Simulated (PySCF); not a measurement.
**Energy of W along an even scaling of the cell**

System: W (1 atom in the cell).
Method: Kohn-Sham DFT of a periodic cell in Gaussian orbitals, PBEsol, DZVP-MOLOPT-SR/GTH-PBE, no spin polarisation (PySCF 2.14.0).

The 7 runs differ only in the geometry, by an even scaling of the cell at fixed fractional positions. The structure derives from an entry of the Crystallography Open Database.

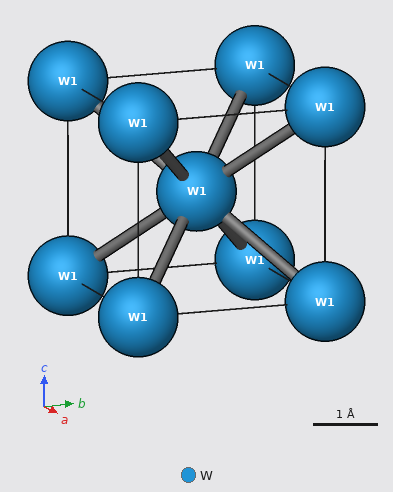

Figure 1. The structure of run 4 (ball-and-stick view of the cell 2 times as large as that of the calculation, set on its symmetry axes, seen slightly off an axis; atoms are numbered from 1 in the order of the input). An atom can appear more than once, as a periodic image.

### The input of run 4
```python
import json
import numpy as np
from pyscf.pbc import gto, scf, dft, df

cell = gto.Cell()
cell.basis = 'DZVP-MOLOPT-SR-GTH-q14'
cell.pseudo = 'GTH-PBE-q14'
cell.fromfile('W.cif')
cell.ke_cutoff = 93  # hartree
cell.exp_to_discard = 0.02
cell.precision = 1e-08
cell.space_group_symmetry = True
cell.symmorphic = False
cell.max_memory = 5880  # MB
cell.verbose = 4
cell.build()

res = {}
kpts = cell.make_kpts([5, 5, 5], space_group_symmetry=True, time_reversal_symmetry=True)
cell.space_group_symmetry = False  # the mesh holds the operations; no search on the supercells of the integral code
mf = dft.KRKS(cell, kpts, xc='pbesol')
mf = mf.multigrid_numint()
mf = mf.smearing(sigma=0.00183747, method='fermi')  # hartree
mf.conv_tol = 1e-07
mf.max_cycle = 60

mf.kernel()
res.update(converged=bool(mf.converged), e_tot=mf.e_tot, nelec=cell.nelectron, nao=cell.nao, mesh=list(map(int, cell.mesh)), a=cell.lattice_vectors().tolist(), coords=cell.atom_coords().tolist(),
           mo_energy=[np.real(x).tolist() for x in mf.mo_energy], mo_occ=[np.real(x).tolist() for x in mf.mo_occ])
res.update(e_free=mf.e_free, e_zero=mf.e_zero)
res.update(kpts=kpts.kpts_scaled_ibz.tolist(), weights=kpts.weights_ibz.tolist())
res['parts'] = {k: float(np.real(v)) for k, v in mf.scf_summary.items() if np.isscalar(v)}
json.dump(res, open('results.json', 'w'))
if not mf.converged:
    raise SystemExit('SCF not converged')

print('levels (eV)')
for i, kp in enumerate(res['kpts'][:40]):
    print('k %7.4f %7.4f %7.4f  ' % tuple(kp), ' '.join('%.3f' % (x * 27.211386) for x in res['mo_energy'][i][:12]))

mf = mf.to_khf()  # unfold to the whole mesh
kpts = mf.kpts
# Mulliken populations
dm, s = np.asarray(mf.make_rdm1()), np.asarray(mf.get_ovlp())
sites = cell.aoslice_by_atom()[:, 2:]
tot = np.einsum('kij,kji->i', dm, s).real / len(kpts)
res['mulliken'] = [cell.atom_charge(i) - tot[a0:a1].sum() for i, (a0, a1) in enumerate(sites)]
print('Mulliken charges', np.round(res['mulliken'], 5))
res['done'] = True
json.dump(res, open('results.json', 'w'))
```

### File W.cif of run 4
```
data_W
_cell_length_a 2.74070194
_cell_length_b 2.74070194
_cell_length_c 2.74070194
_cell_angle_alpha 109.47122063
_cell_angle_beta 109.47122063
_cell_angle_gamma 109.47122063
_space_group_name_H-M_alt 'P1'
_space_group_name_Hall 'P 1'
_space_group_IT_number 1
loop_
_space_group_symop_operation_xyz
'x,y,z'
loop_
_atom_site_label
_atom_site_type_symbol
_atom_site_symmetry_multiplicity
_atom_site_Wyckoff_symbol
_atom_site_fract_x
_atom_site_fract_y
_atom_site_fract_z
_atom_site_occupancy
W1 W 1 a 0.0000000000 0.0000000000 0.0000000000 1
```

Command:
```bash
OMP_NUM_THREADS=4 python -u run.py > log
```

Lattice vectors (Å) and fractional positions of run 4:
```
  -1.582345    1.582345    1.582345
   1.582345   -1.582345    1.582345
   1.582345    1.582345   -1.582345
W   0.000000  0.000000  0.000000
```

Run 5 has the same physical settings and fractional positions; its lattice vectors (Å) are:
```
  -1.592824    1.592824    1.592824
   1.592824   -1.592824    1.592824
   1.592824    1.592824   -1.592824
```

### Results, with one run withheld

```tsv
run	volume per atom (Å³)	free energy per atom, from the lowest run given (meV)
1	14.897	41.51
2	15.214	13.00
3	15.531	0.00
4	15.848	0.94
5	16.165	?
6	16.482	39.13
7	16.798	73.98
```

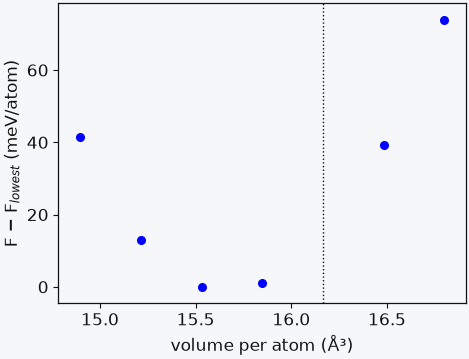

Figure 2. Free energy per atom of the runs given; the dotted line marks run 5.

What should run 5 give?

A cubic polynomial in V^(−2/3) (the Birch–Murnaghan form), fitted to the 6 runs given, misses them by at most 0.02 meV per atom. With x = V^(−2/3) − 0.15901 Å⁻², it reads F = −0.50453 − 2033.3 x + 1.4317e+06 x² + 8.0392e+05 x³ (meV per atom). At run 5 it gives 14.38 meV per atom, and the run itself gives 14.41. The fit has its minimum at 15.666 Å³ per atom, where V d²F/dV² gives 332 GPa: the bulk modulus at this level, since symmetry fixes the shape and the positions.

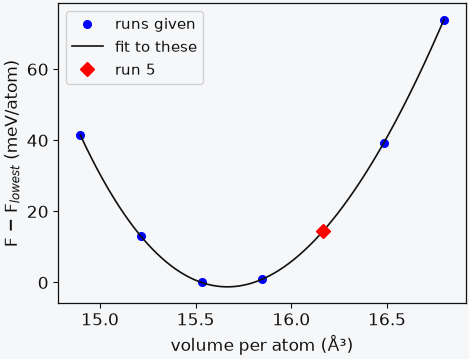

Figure 3. The fit and the withheld run.

### Output, shortened to warnings, some set-up lines, iterations and results (run 5)
```
k-points in IBZ                         weights
[...]
cycle= 1 E= -68.1104153598746  delta_E= -0.36  |g|= 1.23  |ddm|= 12.8
cycle= 2 E= -68.145236632263  delta_E= -0.0348  |g|= 0.775  |ddm|= 10.2
cycle= 3 E= -68.1757062259516  delta_E= -0.0305  |g|= 0.0116  |ddm|= 3.86
cycle= 4 E= -68.1757118481741  delta_E= -5.62e-06  |g|= 0.000369  |ddm|= 0.0528
cycle= 5 E= -68.1757118558022  delta_E= -7.63e-09  |g|= 1.82e-06  |ddm|= 0.00208
    sigma = 0.00183747  Optimized mu = 0.794651487468  entropy = 0.055108791531
nelec by numeric integration = 14.000000000365247
    Total E(T) = -68.1757118557975  Free energy = -68.1758131165487  E0 = -68.1757624861731
Extra cycle  E= -68.1757118557975  delta_E= 4.7e-12  |g|= 1.29e-06  |ddm|= 1.94e-05
converged SCF energy = -68.1757118557975
levels (eV)
k  0.0000  0.0000  0.0000   -51.824 -15.920 -15.920 -15.920 12.490 20.891 20.891 20.891 24.365 24.365 37.956 37.956
k  0.6000  0.4000 -0.0000   -51.710 -17.033 -16.283 -15.926 15.892 18.764 21.504 24.279 24.993 26.908 34.248 35.639
k  0.6000  0.6000  0.4000   -51.621 -16.773 -16.695 -16.695 16.835 17.018 24.689 24.689 26.277 27.947 33.981 33.981
k  0.8000  0.2000  0.0000   -51.781 -16.363 -16.061 -15.922 14.183 19.950 20.408 22.644 23.618 24.422 38.763 39.905
k  0.8000  0.4000  0.4000   -51.647 -16.812 -16.812 -16.302 17.980 17.980 20.026 25.190 25.190 31.096 32.933 32.933
k  0.8000  0.6000  0.4000   -51.676 -16.926 -16.443 -16.238 17.229 18.999 20.550 22.346 26.466 26.701 34.651 38.644
k  0.8000  0.6000  0.6000   -51.688 -16.996 -16.492 -16.045 17.053 18.829 20.662 24.069 25.489 30.296 31.182 35.532
k  0.8000  0.8000  0.2000   -51.741 -16.424 -16.210 -16.210 15.708 20.491 21.076 21.076 22.539 25.498 40.387 41.268
k  0.8000  0.8000  0.4000   -51.723 -16.811 -16.258 -16.018 16.448 19.124 19.613 23.451 25.102 26.332 35.850 38.436
k  0.8000  0.8000  0.8000   -51.695 -16.842 -16.335 -16.335 18.753 18.753 19.007 25.133 25.133 30.453 31.926 35.721
Mulliken charges [-0.]
```

Notes: Points of doubt noted for this run: coarse mesh. Spin–orbit coupling is left out, which matters for W. The k-point mesh is coarse for a cell of this size, so the results may not be converged.

Time and hardware: 7 timed runs behind this took 49 to 52 s of wall time each (median 51 s), on 4 threads of Intel Xeon at 2.5 GHz (Skylake/Cascade Lake). The hosts were shared with other jobs.
